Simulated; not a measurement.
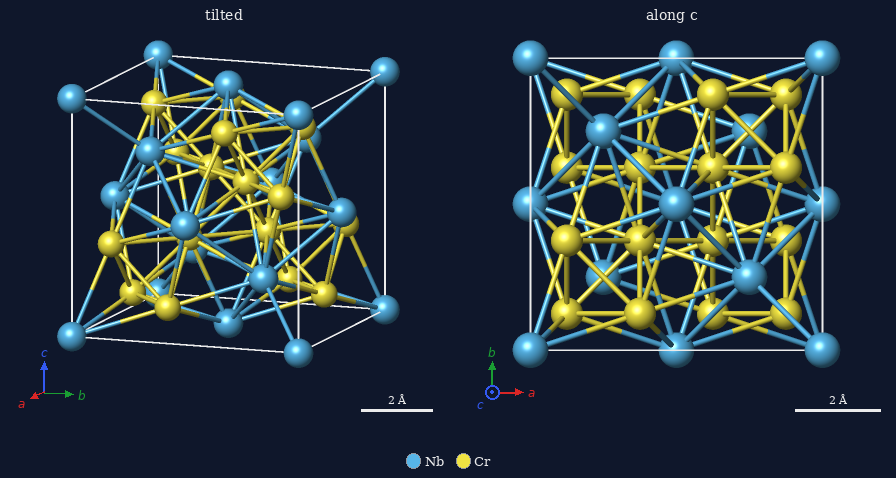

An orthographic ball-and-stick view of the structure, slightly off an axis and along the c axis. The box is the conventional unit cell; atoms on or close to its faces, edges and corners are drawn wherever they repeat. Cell: a = 6.91 Å, b = 6.91 Å, c = 6.91 Å, α = 90.00°, β = 90.00°, γ = 90.00°.

The starting point was a structure as deposited in the Crystallography Open Database. Earlier steps of the study may have refined or changed the cell and positions. It went into a calculation with the program.

In words:

Its composition is NbCr2. The symmetry is that of Fd-3m (No. 227), on a face-centred cubic lattice. Its structure type: cubic Laves phase (C15, MgCu₂ type). The cell holds 24 atoms (8 Nb, 16 Cr), Z = 8. Around each Nb lie twelve Cr and four Nb (about 2.9 Å to Cr, 3.0 Å to Nb). About every Cr there are six Nb and six Cr (about 2.9 Å to Nb, 2.4 Å to Cr). The bonds build a three-dimensional framework.

Setup: DFT r2SCAN, scalar-relativistic, plane waves, PAW; 500 eV cutoff, k-points about 0.16 Å⁻¹ apart, Gaussian smearing of 0.1 eV, no spin polarisation (a spin-restricted run, not always the ground state).

Classify it as metallic or gapped, with the value.

A metal: bands cross the Fermi level.

How are the electrons shared out in a Bader analysis?

Nb +0.79 e; Cr -0.40 e.

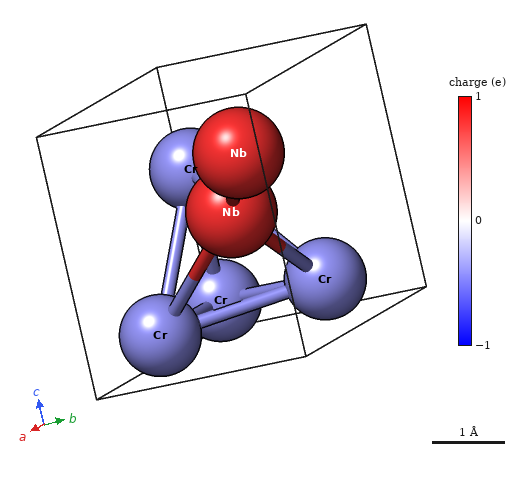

The atoms coloured by those charges. The run's cell of 6 atoms is drawn, so axes and origin can differ from the first picture.

Does this geometry sit at a stationary point of the energy?

Yes. All forces vanish to within 0.01 eV/Å. The pressure is 0.0 GPa, close to zero.

Time and hardware: a run of the calculation behind this (6 atoms in its input, 2 SCF iterations) took 1.9 min on one thread of Arm Neoverse V1, with a peak memory of 0.77 GiB. Command: `dft run input.yaml --threads 1 --pin off --max-ram 2560MiB --backend cpu --events-out ev --progress --plain --runs-dir out`. The host was shared with other jobs. The program was a development build.
